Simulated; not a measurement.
## Single-point calculation, with input and output: W$_{12}$HS$_{24}$ (charge +1) (part 2 of 2)

The same run, continued: W$_{12}$HS$_{24}$ (defect cell, 37 atoms in the cell, total charge +1); DFT PBE, scalar-relativistic, plane waves, PAW, spin-polarised; cutoff 420 eV, 2×2×2 k-mesh, Gaussian smearing of 0.05 eV, collinear spins. The structure derives from a Materials Project entry.

### Output, continued
```
  k-point 0 ↑: bands = ["-70.0072", "-69.9694", "-69.9559", "-69.9508", "-69.0291", "-69.0236", "-69.0125", "-69.0124", "-69.0124", "-69.0090", "-69.0048", "-69.0046", "-34.4575", "-34.4387", "-34.4076", "-34.2925", "-34.2255", "-34.2147", "-34.1899", "-34.1800", "-34.1645", "-34.1578", "-34.1121", "-34.0763", "-33.4698", "-33.4698", "-33.4698", "-33.4683", "-33.4675", "-33.4655", "-33.3197", "-33.3093", "-33.2585", "-33.2585", "-33.2585", "-33.2512", "-33.2463", "-33.2461", "-33.2178", "-33.2178",
      "-33.2178", "-33.2158", "-33.2154", "-33.2136", "-33.1396", "-33.1396", "-33.1368", "-33.1365", "-10.9378", "-9.7911", "-9.7812", "-9.6553", "-8.9294", "-8.6748", "-8.6430", "-8.4794", "-8.4046", "-8.3604", "-8.1577", "-8.1461", "-7.6967", "-7.6901", "-7.6839", "-7.6760", "-7.6758", "-7.6758", "-7.4114", "-7.4093", "-7.4071", "-7.4054", "-7.4052", "-7.4052", "-3.4218", "-2.4951", "-2.4653", "-2.4144", "-1.6589", "-1.5063", "-1.5027", "-1.5006",
      "-1.4943", "-1.4942", "-1.4940", "-1.3710", "-1.3515", "-1.2207", "-1.1923", "-0.8007", "-0.4718", "-0.3762", "-0.1666", "-0.1631", "-0.1625", "-0.1535", "-0.1523", "-0.1519", "0.4259", "0.5421", "0.5492", "0.5538", "0.5604", "0.5669", "0.5673", "0.5680", "0.5682", "0.6735", "1.1257", "1.1826", "1.5514", "1.5522", "1.5529", "1.5554", "1.5554", "1.5554", "1.8137", "1.8347", "1.9265", "2.1143", "2.1147", "2.1174",
      "2.1175", "2.2530", "2.3953", "2.5548", "2.6555", "2.6936", "2.8119", "2.8210", "2.8327", "2.8409", "2.8497", "2.8505", "2.8507", "2.8898", "2.9653", "3.0851", "3.1325", "3.3353", "3.3361", "3.3373", "3.3374", "3.6906", "3.6931", "3.6952", "3.7013", "3.7013", "3.7013", "3.8498", "4.0395", "4.0402", "4.0437", "4.0489", "4.0491", "4.0492", "4.9246", "4.9428", "5.5102", "6.7597", "6.7869", "6.8312",
      "6.8431", "6.9215", "6.9818", "7.0861", "7.2532", "7.2923", "7.6442", "7.8048", "7.8055", "7.8072", "7.8073", "7.8073", "7.8079", "7.8301", "7.8314", "7.8400", "7.8400", "7.8807", "8.0012", "8.0017", "8.0069", "8.0069", "8.0153", "8.1734", "8.2432", "8.2449", "8.2460", "8.2463", "8.2466", "8.2632", "8.6004", "8.6713", "8.7213", "8.9570"]
  k-point 1 ↑: bands = ["-70.0072", "-69.9694", "-69.9559", "-69.9508", "-69.0291", "-69.0236", "-69.0125", "-69.0124", "-69.0124", "-69.0090", "-69.0048", "-69.0046", "-34.4575", "-34.4387", "-34.4076", "-34.2925", "-34.2255", "-34.2147", "-34.1899", "-34.1800", "-34.1645", "-34.1578", "-34.1121", "-34.0763", "-33.4698", "-33.4698", "-33.4698", "-33.4683", "-33.4675", "-33.4655", "-33.3197", "-33.3093", "-33.2585", "-33.2585", "-33.2585", "-33.2512", "-33.2463", "-33.2461", "-33.2178", "-33.2178",
      "-33.2178", "-33.2158", "-33.2154", "-33.2136", "-33.1396", "-33.1396", "-33.1368", "-33.1365", "-10.9378", "-9.7911", "-9.7812", "-9.6553", "-8.9294", "-8.6748", "-8.6430", "-8.4794", "-8.4046", "-8.3604", "-8.1577", "-8.1461", "-7.6967", "-7.6901", "-7.6839", "-7.6760", "-7.6758", "-7.6758", "-7.4114", "-7.4093", "-7.4071", "-7.4054", "-7.4052", "-7.4052", "-3.4218", "-2.4951", "-2.4653", "-2.4144", "-1.6589", "-1.5063", "-1.5027", "-1.5006",
      "-1.4943", "-1.4942", "-1.4940", "-1.3710", "-1.3515", "-1.2207", "-1.1923", "-0.8007", "-0.4718", "-0.3762", "-0.1666", "-0.1631", "-0.1625", "-0.1535", "-0.1523", "-0.1519", "0.4259", "0.5421", "0.5492", "0.5538", "0.5604", "0.5669", "0.5673", "0.5680", "0.5682", "0.6735", "1.1257", "1.1826", "1.5514", "1.5522", "1.5529", "1.5554", "1.5554", "1.5554", "1.8137", "1.8347", "1.9265", "2.1143", "2.1147", "2.1174",
      "2.1175", "2.2530", "2.3953", "2.5548", "2.6555", "2.6936", "2.8120", "2.8210", "2.8327", "2.8409", "2.8497", "2.8505", "2.8507", "2.8898", "2.9653", "3.0851", "3.1325", "3.3353", "3.3361", "3.3373", "3.3374", "3.6906", "3.6931", "3.6952", "3.7013", "3.7013", "3.7013", "3.8498", "4.0395", "4.0402", "4.0437", "4.0489", "4.0491", "4.0492", "4.9245", "4.9428", "5.5102", "6.7597", "6.7869", "6.8312",
      "6.8431", "6.9215", "6.9818", "7.0861", "7.2532", "7.2923", "7.6442", "7.8048", "7.8055", "7.8072", "7.8073", "7.8073", "7.8079", "7.8301", "7.8314", "7.8399", "7.8400", "7.8807", "8.0012", "8.0017", "8.0069", "8.0069", "8.0153", "8.1734", "8.2432", "8.2449", "8.2460", "8.2463", "8.2466", "8.2632", "8.6004", "8.6713", "8.7213", "8.9570"]
  k-point 2 ↑: bands = ["-70.0063", "-69.9670", "-69.9592", "-69.9508", "-69.0208", "-69.0208", "-69.0175", "-69.0129", "-69.0125", "-69.0124", "-69.0070", "-69.0046", "-34.4115", "-34.3797", "-34.2992", "-34.2629", "-34.2392", "-34.2170", "-34.2146", "-34.2076", "-34.2011", "-34.1863", "-34.1754", "-34.1318", "-33.4090", "-33.4090", "-33.4083", "-33.4045", "-33.3070", "-33.3070", "-33.3058", "-33.3026", "-33.2892", "-33.2892", "-33.2808", "-33.2805", "-33.2805", "-33.2787", "-33.2768", "-33.2763",
      "-33.2586", "-33.2585", "-33.2494", "-33.2461", "-33.1789", "-33.1789", "-33.1781", "-33.1742", "-10.3285", "-9.8368", "-9.2721", "-8.8767", "-8.8676", "-8.8619", "-8.8614", "-8.8030", "-8.7054", "-8.7047", "-8.4197", "-8.3832", "-7.8261", "-7.8180", "-7.8125", "-7.8122", "-7.7255", "-7.7134", "-7.7058", "-7.7057", "-7.3885", "-7.3840", "-7.3816", "-7.3814", "-2.8679", "-1.7665", "-1.7121", "-1.4969", "-1.2850", "-1.2155", "-1.1040", "-0.7321",
      "-0.7257", "-0.7198", "-0.7195", "-0.5341", "-0.5070", "-0.4966", "-0.4902", "-0.4757", "-0.3403", "-0.2791", "-0.2772", "-0.2737", "-0.2734", "-0.1373", "0.0473", "0.1900", "0.2434", "0.4089", "0.4762", "0.4834", "0.4892", "0.4894", "0.6441", "0.6821", "0.8205", "0.8341", "0.8463", "0.8465", "1.1129", "1.1144", "1.1249", "1.1251", "1.2240", "1.3075", "1.3743", "1.4219", "1.4318", "1.4391", "1.4467", "1.6673",
      "1.6681", "1.6718", "1.6719", "1.9517", "2.0123", "2.0865", "2.2447", "2.2726", "2.2776", "2.2782", "2.2783", "2.3242", "2.9517", "2.9592", "2.9594", "2.9594", "3.0397", "3.0431", "3.0504", "3.0629", "3.0633", "3.1558", "3.2620", "3.3165", "3.3190", "3.3379", "3.3388", "3.3857", "4.0960", "4.1029", "4.1057", "4.1059", "4.3605", "4.3643", "4.3675", "4.3678", "4.6014", "6.2836", "6.2986", "6.4046",
      "6.4081", "6.5337", "6.7846", "7.1156", "7.1995", "7.2595", "7.2892", "7.3032", "7.3081", "7.3328", "7.3508", "7.3706", "7.4026", "7.4051", "7.4169", "7.4644", "7.5029", "7.5057", "7.5115", "7.5119", "7.9754", "8.0635", "8.1122", "8.1269", "8.1360", "8.1373", "8.2310", "8.2394", "8.2441", "8.2451", "8.3743", "8.3896", "8.3968", "8.3978"]
  k-point 7 ↓: bands = ["-70.0062", "-69.9687", "-69.9547", "-69.9538", "-69.0208", "-69.0208", "-69.0175", "-69.0131", "-69.0124", "-69.0124", "-69.0068", "-69.0047", "-34.3711", "-34.3673", "-34.3089", "-34.2772", "-34.2742", "-34.2530", "-34.2469", "-34.2048", "-34.1979", "-34.1769", "-34.1346", "-34.1132", "-33.4090", "-33.4090", "-33.4076", "-33.4049", "-33.3070", "-33.3070", "-33.3060", "-33.3029", "-33.2892", "-33.2892", "-33.2808", "-33.2806", "-33.2805", "-33.2787", "-33.2772", "-33.2762",
      "-33.2585", "-33.2585", "-33.2493", "-33.2463", "-33.1789", "-33.1788", "-33.1772", "-33.1746", "-10.3231", "-9.8286", "-9.3027", "-8.8732", "-8.8711", "-8.8617", "-8.8615", "-8.7854", "-8.7437", "-8.6680", "-8.4436", "-8.3455", "-7.8234", "-7.8210", "-7.8124", "-7.8123", "-7.7192", "-7.7192", "-7.7058", "-7.7057", "-7.3871", "-7.3857", "-7.3815", "-7.3814", "-3.0273", "-1.7278", "-1.6408", "-1.4462", "-1.3249", "-1.2286", "-0.8859", "-0.7293",
      "-0.7266", "-0.7196", "-0.7196", "-0.5139", "-0.5115", "-0.4981", "-0.4902", "-0.4627", "-0.4263", "-0.2795", "-0.2768", "-0.2736", "-0.2735", "-0.1264", "-0.0170", "0.0709", "0.2771", "0.4090", "0.4782", "0.4813", "0.4892", "0.4894", "0.6100", "0.7260", "0.8270", "0.8279", "0.8457", "0.8467", "1.1050", "1.1172", "1.1245", "1.1252", "1.1936", "1.3457", "1.3998", "1.4244", "1.4274", "1.4391", "1.4434", "1.6671",
      "1.6684", "1.6717", "1.6719", "1.9141", "1.9967", "2.0913", "2.1113", "2.2738", "2.2759", "2.2782", "2.2783", "2.3651", "2.9548", "2.9564", "2.9594", "2.9594", "3.0404", "3.0455", "3.0583", "3.0632", "3.0633", "3.1135", "3.2732", "3.3056", "3.3125", "3.3369", "3.3387", "3.4344", "4.1005", "4.1024", "4.1057", "4.1059", "4.3605", "4.3657", "4.3676", "4.3677", "5.0103", "6.1333", "6.2528", "6.3788",
      "6.4661", "6.5676", "6.9468", "7.0526", "7.1476", "7.2420", "7.2836", "7.3022", "7.3067", "7.3344", "7.3543", "7.3630", "7.3989", "7.4000", "7.4195", "7.4481", "7.5025", "7.5062", "7.5116", "7.5117", "7.8456", "8.0788", "8.1057", "8.1306", "8.1363", "8.1371", "8.2279", "8.2390", "8.2437", "8.2447", "8.3689", "8.3904", "8.3959", "8.3974"]
--- Löwdin populations: 37 sites ---
  site symbol       q [e]    m [muB]
     0      W     13.5271     0.0000
     1      W     13.5192    -0.0000
     2      W     13.5330     0.0000
     3      W     13.5330    -0.0000
     4      W     13.5088    -0.0000
     5      W     13.5076    -0.0000
     6      W     13.5086    -0.0000
     7      W     13.5086    -0.0000
     8      W     13.5058     0.0000
     9      W     13.5058     0.0000
    10      W     13.5059     0.0000
    11      W     13.5059     0.0000
    12      S      6.0678    -0.0000
    13      S      6.0670    -0.0000
    14      S      6.0676    -0.0000
    15      S      6.0677    -0.0000
    16      S      6.1143     0.0000
    17      S      6.1139     0.0000
    18      S      6.1137     0.0000
    19      S      6.1137     0.0000
    20      S      5.9541    -0.0000
    21      S      6.1063     0.0000
    22      S      6.1037    -0.0000
    23      S      6.1036    -0.0000
    24      S      6.1269    -0.0000
    25      S      6.1259    -0.0000
    26      S      6.1324    -0.0000
    27      S      6.1322    -0.0000
    28      S      6.0679     0.0000
    29      S      6.0679     0.0000
    30      S      6.0680     0.0000
    31      S      6.0680     0.0000
    32      S      6.0842     0.0000
    33      S      6.0682     0.0000
    34      S      6.0621    -0.0000
    35      S      6.0619    -0.0000
    36      H      0.8743     0.0000
  spilling = 0.009286 (of n_electrons = 312.000000)
--- Bader charges: 37 sites ---
  site symbol  charge [e]  shift [e]    m [muB]
     0      W      1.3284     0.0042     0.0000
     1      W      1.3897     0.0047     0.0000
     2      W      1.3670     0.0047     0.0000
     3      W      1.3667     0.0046     0.0000
     4      W      1.3982     0.0048     0.0000
     5      W      1.3979     0.0048     0.0000
     6      W      1.3977     0.0048     0.0000
     7      W      1.3979     0.0048     0.0000
     8      W      1.4016     0.0048     0.0000
     9      W      1.4016     0.0048     0.0000
    10      W      1.4016     0.0048     0.0000
    11      W      1.4016     0.0048     0.0000
    12      S     -0.6415     0.0024     0.0000
    13      S     -0.6412     0.0024     0.0000
    14      S     -0.6414     0.0024     0.0000
    15      S     -0.6414     0.0024     0.0000
    16      S     -0.6842     0.0024     0.0000
    17      S     -0.6839     0.0024     0.0000
    18      S     -0.6839     0.0024     0.0000
    19      S     -0.6838     0.0024     0.0000
    20      S     -0.4939     0.0024     0.0000
    21      S     -0.6671     0.0023     0.0000
    22      S     -0.6779     0.0024     0.0000
    23      S     -0.6780     0.0024     0.0000
    24      S     -0.6947     0.0024     0.0000
    25      S     -0.6946     0.0024     0.0000
    26      S     -0.7020     0.0024     0.0000
    27      S     -0.7016     0.0024     0.0000
    28      S     -0.6421     0.0024     0.0000
    29      S     -0.6422     0.0024     0.0000
    30      S     -0.6421     0.0024     0.0000
    31      S     -0.6421     0.0024     0.0000
    32      S     -0.6517     0.0022     0.0000
    33      S     -0.6547     0.0025     0.0000
    34      S     -0.6364     0.0024     0.0000
    35      S     -0.6365     0.0024     0.0000
    36      H      0.1091     0.0040     0.0000
  estimated error of the sums over rays = 4.0e-4 e
```

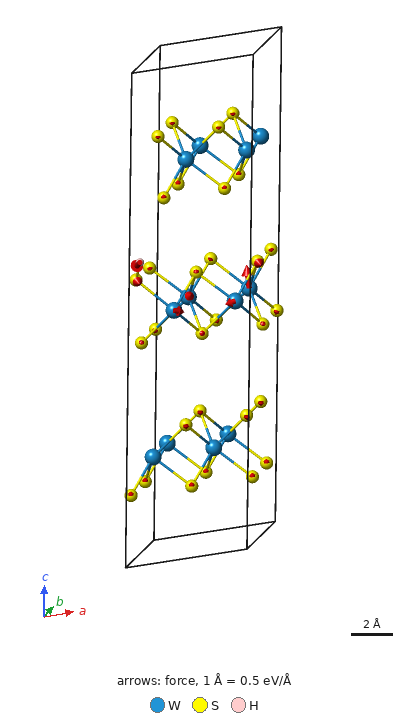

Figure 1. Forces on the atoms as red arrows (ball-and-stick view of the cell of the calculation, with the vacuum cut short, seen slightly off an axis); the smallest are left out. The largest act on W1 (0.60 eV/Å); H37 (0.59 eV/Å); W4 (0.29 eV/Å); S21 (0.28 eV/Å), among others. Atoms are counted from 1 in the order of the input and aren't labelled in the picture. 

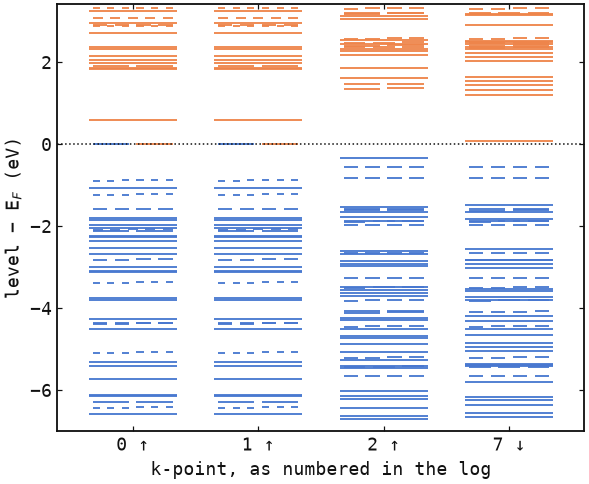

Figure 2. Kohn–Sham levels near the Fermi level (dotted) at the few k-points that the log prints; levels within 0.02 eV of each other stand side by side. The system is metallic on the full mesh.

### Summary

```csv
quantity,value
outcome,converged
electrons treated,312
free energy,−146317.2880 eV
Fermi energy,4.932 eV
gap on the k-point mesh,none (metallic)
net moment of the cell,0.00 μB
integrated absolute moment,0.00 μB
largest force (length of the vector),0.601 eV/Å
wall time,4.4 min (CPU time 17 min)
peak memory,5.2 GiB
```

### Notes

The program warns: starting moments were lost or changed. The cell is charged and computed with a neutralising background, so its energy and pressure depend on the cell and aren't those of a real crystal. Spin–orbit coupling is left out, which matters for W. The k-point mesh may be coarse for a cell of this size, so the results may not be converged.

Hardware used: 4 threads of Arm Neoverse V1. The host was shared with other jobs. The program was a development build.
